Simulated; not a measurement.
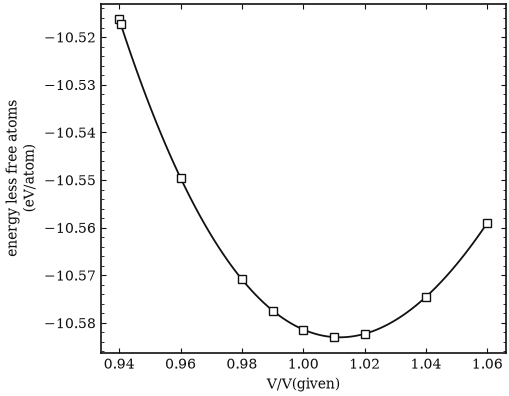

The picture above shows the energy less free atoms against V/V(given) for TaN, space group Fm-3m (No. 225).

The given structure:
```
CELL_PARAMETERS angstrom
0.00000 2.17900 2.17900
2.17900 0.00000 2.17900
2.17900 2.17900 0.00000
ATOMIC_POSITIONS crystal
Ta 0.50000 0.50000 0.50000
N 0.00000 0.00000 0.00000
```

How it was computed, with an electronic-structure code: periodic Kohn-Sham DFT of a crystal at fixed atoms, scaled to the stated factor times the given cell; pressure positive in compression, energy less spherical unpolarised free atoms. Level: PBEsol.

- method: all-electron LAPW
- relativity: scalar
- k mesh: 9×9×9
- occupations: Fermi–Dirac
- smearing width: 0.02 eV
- basis error target: 0.5 (meV/atom)
- nucleus: Gaussian

V(given) is 10.35 Å³/atom.

From this curve and the settings, what does the calculation give for the pressure at the same points?

The pressure falls from 30.7 GPa at V/V(given) 0.9400 to −14.9 GPa at 1.0600, and changes sign near 1.012.

| V/V(given) | pressure (GPa) |
| --- | --- |
| 0.9400 | 30.7 |
| 0.9405 | 30.4 |
| 0.9600 | 20.9 |
| 0.9800 | 12.2 |
| 0.9900 | 8.1 |
| 1.0000 | 4.3 |
| 1.0100 | 0.7 |
| 1.0200 | −2.8 |
| 1.0400 | −9.1 |
| 1.0600 | −14.9 |

Caveats: no spin-orbit coupling on heavy atoms.

Run times: 10 timed runs behind this (inputs of 2 atoms) took 6 to 10 s of wall time each (median 7.6 s), on one thread of Intel Xeon 6975P-C (Granite Rapids). Launch command: `dft run input.yaml --threads 1 --pin off --max-ram 3072MiB --backend cpu --events-out ev --progress --plain --runs-dir out`. The hosts were shared with other jobs. The program was a development build.
